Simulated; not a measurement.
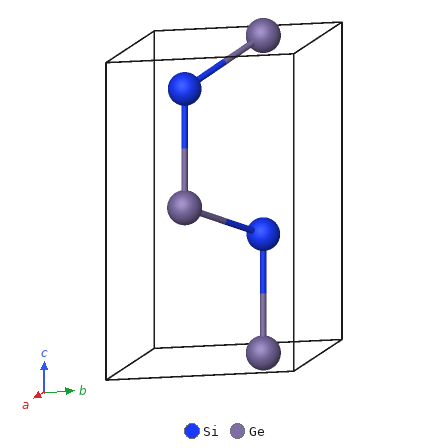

System: SiGe, space group P6_3mc (No. 186). The picture shows the cell.

The given structure:
```yaml
crystal:
  lattice:
    - [3.90445, 0.00000, 0.00000]
    - [-1.95223, 3.38135, 0.00000]
    - [0.00000, 0.00000, 6.45078]
  atoms:
    - { symbol: Si, position: [0.66667, 0.33333, 0.87461] }
    - { symbol: Si, position: [0.33333, 0.66667, 0.37461] }
    - { symbol: Ge, position: [0.66667, 0.33333, 0.50039] }
    - { symbol: Ge, position: [0.33333, 0.66667, 0.00039] }
```

Displacement pattern for amplitude 1 (x, y, z for each atom, in the order of the cell):
```tsv
atom	x	y	z
Si1	0.00	0.00	1.00
Si2	0.00	0.00	1.00
Ge3	0.00	0.00	-0.39
Ge4	0.00	0.00	-0.39
```

Method: a normal mode of the cell frozen into a crystal at growing amplitude, by plane-wave density functional theory with PAW datasets, free energies less that of the undisturbed cell, pressure positive in compression; scalar-relativistic. Level: PBEsol, no spin polarisation.

wave cutoff 420 eV; k mesh 12×12×6; occupations Gaussian; smearing width 0.03 eV; k shift (0, 0, 0) (mesh steps); start as given.

Describe the result: the energy change, force along the mode and pressure against mode amplitude. The mode amplitude takes the values −0.120, −0.090, −0.060, −0.030, 0.000, 0.030, 0.060, 0.090, 0.105, 0.120 Å.

The energy rises on both sides of the starting structure, which is therefore the lowest of these points. The energy change is 381.1 meV/cell at mode amplitude −0.120 Å and 280.2 meV/cell at 0.120 Å; the lowest computed point is at mode amplitude 0.000 Å (0.0 meV/cell), in a single well. The force along the mode falls from 6.8 eV/Å at mode amplitude −0.120 Å to −4.2 eV/Å at 0.120 Å, and changes sign near −0.001 Å. The pressure goes from 0.524 GPa at mode amplitude −0.120 Å to 0.648 GPa at 0.120 Å, not monotonically, with a low of −0.261 GPa at −0.030 Å, and changes sign near −0.078 Å and 0.051 Å.

```json
{"mode amplitude, largest move (Å)": "-0.120", "energy change (meV/cell)": "381.1", "force along the mode (eV/Å)": "6.8", "pressure (GPa)": "0.524"}
{"mode amplitude, largest move (Å)": "-0.090", "energy change (meV/cell)": "206.9", "force along the mode (eV/Å)": "4.9", "pressure (GPa)": "0.097"}
{"mode amplitude, largest move (Å)": "-0.060", "energy change (meV/cell)": "88.2", "force along the mode (eV/Å)": "3.1", "pressure (GPa)": "-0.153"}
{"mode amplitude, largest move (Å)": "-0.030", "energy change (meV/cell)": "20.8", "force along the mode (eV/Å)": "1.4", "pressure (GPa)": "-0.261"}
{"mode amplitude, largest move (Å)": "0.000", "energy change (meV/cell)": "0.0", "force along the mode (eV/Å)": "0.0", "pressure (GPa)": "-0.249"}
{"mode amplitude, largest move (Å)": "0.030", "energy change (meV/cell)": "20.9", "force along the mode (eV/Å)": "-1.3", "pressure (GPa)": "-0.137"}
{"mode amplitude, largest move (Å)": "0.060", "energy change (meV/cell)": "78.6", "force along the mode (eV/Å)": "-2.5", "pressure (GPa)": "0.056"}
{"mode amplitude, largest move (Å)": "0.090", "energy change (meV/cell)": "167.4", "force along the mode (eV/Å)": "-3.4", "pressure (GPa)": "0.327"}
{"mode amplitude, largest move (Å)": "0.105", "energy change (meV/cell)": "220.8", "force along the mode (eV/Å)": "-3.8", "pressure (GPa)": "0.490"}
{"mode amplitude, largest move (Å)": "0.120", "energy change (meV/cell)": "280.2", "force along the mode (eV/Å)": "-4.2", "pressure (GPa)": "0.648"}
```

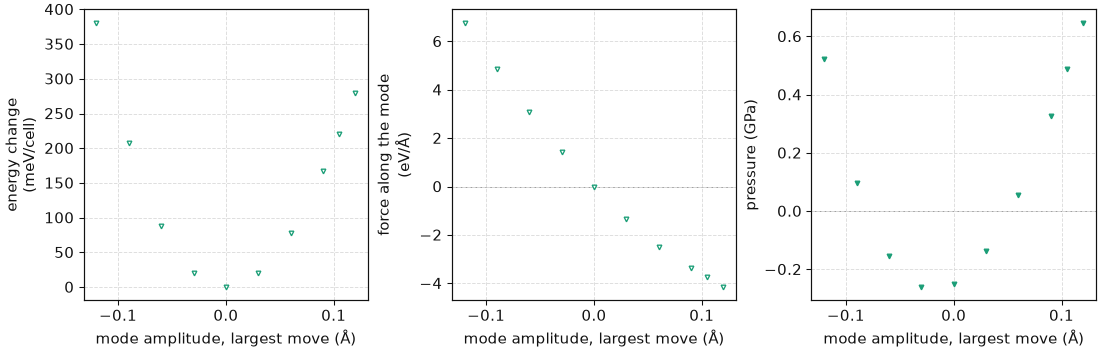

Limits of the calculation: gap closes along the scan on a mesh chosen for the insulator; narrow smearing for a metal; reference crystal is not relaxed.

Cost: 10 of the runs behind this (PBEsol single point; inputs of 4 atoms) needed 8.6 to 13 s of wall time each (median 10 s), on 2 threads of Intel Xeon Platinum 8259CL (Skylake/Cascade Lake). Launch command: `dft run input.yaml --threads 2 --pin off --max-ram 5120MiB --backend cpu --events-out ev --progress --plain --runs-dir out`. The hosts were shared, so the times are rough. The program was a development build.
